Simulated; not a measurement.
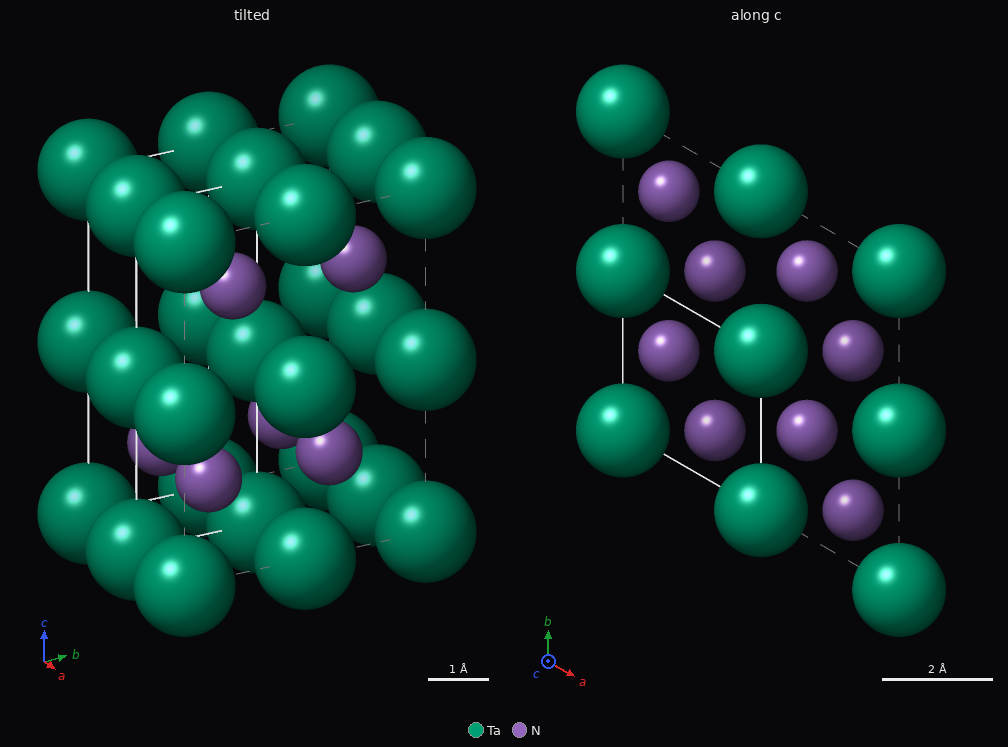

Drawn in the spheres-only manner and seen slightly off an axis and along the c axis. The structure is repeated 2×2×1 times; solid lines mark one conventional unit cell. Cell: a = 2.917 Å, b = 2.917 Å, c = 5.915 Å, α = 90.00°, β = 90.00°, γ = 120.00°.

Characterise what is shown.

- The solid is TaN.
- Space group: P6_3/mmc (No. 194). Lattice: primitive hexagonal.
- The arrangement is known as nickel arsenide (NiAs) type.
- One cell contains 2 Ta, 2 N, 4 atoms in all.
- The Ta atoms are each bonded to eight Ta and six N (about 2.9 Å to Ta, 2.2 Å to N). Each N has six Ta in a trigonal prismatic arrangement at about 2.2 Å.

The initial geometry was a structure as deposited in the Crystallography Open Database. Earlier steps of the study may have refined or changed the cell and positions. It went into a calculation with the program.

Timing: the PBE single point behind this (16 atoms in its input) took 3 s of wall time on 4 threads of AMD EPYC 7B13 (Zen 3), with a peak memory of 0.77 GiB. The host was shared, and the program was a development build.
